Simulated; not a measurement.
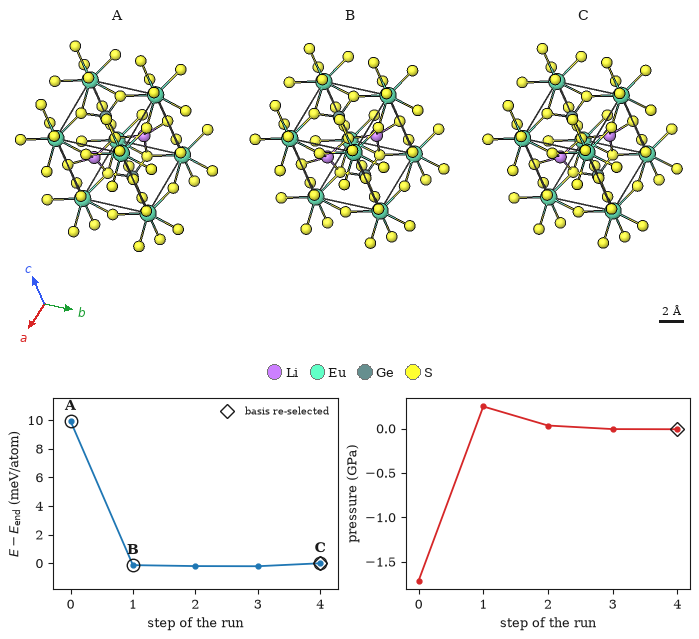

Frames of a relaxation of solid Li2EuGeS4 (set up in I-42m), marked on the history of the run. A ball-and-stick model of the cell of the calculation, seen from a free direction.

Method: DFT PBEsol, scalar-relativistic, plane waves, PAW. Settings: plane-wave cutoff 420 eV; k-point mesh 8 × 8 × 8; occupations gaussian; smearing width 0.05 eV; collinear spin; cell and atoms relaxed; force threshold 0.005 eV/Å; at most 80 steps.

### What happens along the run?

The energy falls by 9.9 meV per atom in 3 accepted moves (4 points after the start). Largest force component: 0.18 eV/Å at the start, 0.00076 eV/Å at the end. The pressure goes from −1.71 to −0.01 GPa. The SCF was repeated once at an unchanged geometry on a basis and grid sized afresh for the cell, which shifted the energy by 0.2 meV per atom at most. The largest moves relative to the cell, 0.051 Å, are those of S atoms. Li and Ge and Eu stay in place. The drawn cell changes as follows: a = b = c 6.039 → 5.917 Å (−2.0 %), α 114.1° → 113.5°, β 114.1° → 113.5°, γ 100.5° → 101.7°; the volume changes by −5.5 %. Among the contacts that change: Eu–S 3.174 → 3.081 Å, Eu–S 3.090 → 3.028 Å, Li–S 2.466 → 2.417 Å, Ge–S 2.218 → 2.227 Å. Bond angles that change, for instance: Li–S–Li 140.5° → 143.3°, S–Li–S 148.6° → 150.9°. The space group stays I-42m (No. 121). From step 0 to 1: S atoms move most (0.05 Å), volume −5.9 %, energy −10.1 meV per atom. From step 1 to 4: volume +0.4 %, energy +0.1 meV per atom.

Limits of the set-up: 4f states are treated without a Hubbard U.

Time and hardware: the PBEsol cell relaxation behind this (8 atoms in its input) took 62 s of wall time on 8 threads of Arm Neoverse V2, with a peak memory of 1.1 GiB. The command was `dft run input.yaml --threads 8 --pin off --max-ram 14336MiB --backend cpu --events-out ev --progress --plain --runs-dir out`. The host was shared, so the time is rough. The program was a development build.
